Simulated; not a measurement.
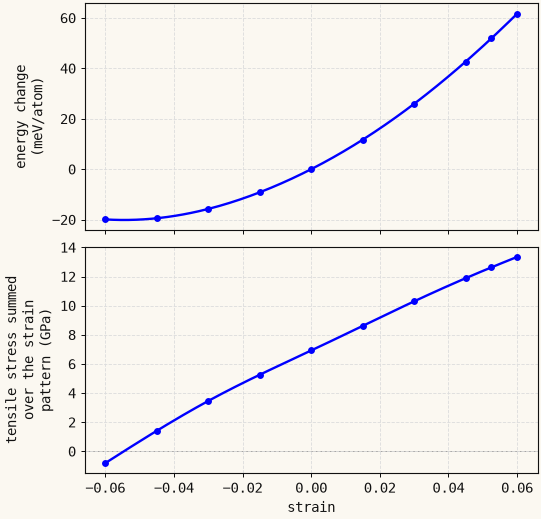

Plotted: energy change and tensile stress summed over the strain pattern against strain for TiPd, space group Pm-3m (No. 221).

Cell as given: a = 3.180 Å, b = 3.180 Å, c = 3.180 Å, α = 90.00°, β = 90.00°, γ = 90.00°; 2 atoms.

Calculation: homogeneous strain of a crystal along one Voigt pattern with engineering shear, fractional coordinates fixed, by plane-wave density functional theory with PAW datasets, free energies less that of the undisturbed cell; scalar-relativistic. Level: PBEsol, no spin polarisation.

| setting | value |
| --- | --- |
| wave cutoff | 420 eV |
| k mesh | 16×16×16 |
| occupations | Gaussian |
| smearing width | 0.15 eV |
| k shift | (0, 0, 0) (mesh steps) |
| start | as given |
| strain pattern | (1, 0, 0, 0, 0, 0) (xx yy zz yz xz xy with engineering shear) |

Give the values behind the plot as a table.

| strain | energy change (meV/atom) | tensile stress summed over the strain pattern (GPa) |
| --- | --- | --- |
| −0.0600 | −19.91 | −0.8 |
| −0.0450 | −19.45 | 1.4 |
| −0.0300 | −15.76 | 3.5 |
| −0.0150 | −9.17 | 5.3 |
| 0.0000 | 0.00 | 6.9 |
| 0.0150 | 11.68 | 8.6 |
| 0.0300 | 25.92 | 10.3 |
| 0.0450 | 42.63 | 11.9 |
| 0.0525 | 51.85 | 12.6 |
| 0.0600 | 61.63 | 13.3 |

Keep in mind: reference crystal is not relaxed.

Time and hardware: 10 of the runs behind this (PBEsol single point; inputs of 2 atoms) took 7.8 to 16 s of wall time each (median 12 s), on one thread of Arm Neoverse V1. Launch command: `dft run input.yaml --threads 1 --pin off --max-ram 2560MiB --backend cpu --events-out ev --progress --plain --runs-dir out`. The hosts were shared, and the program was a development build.
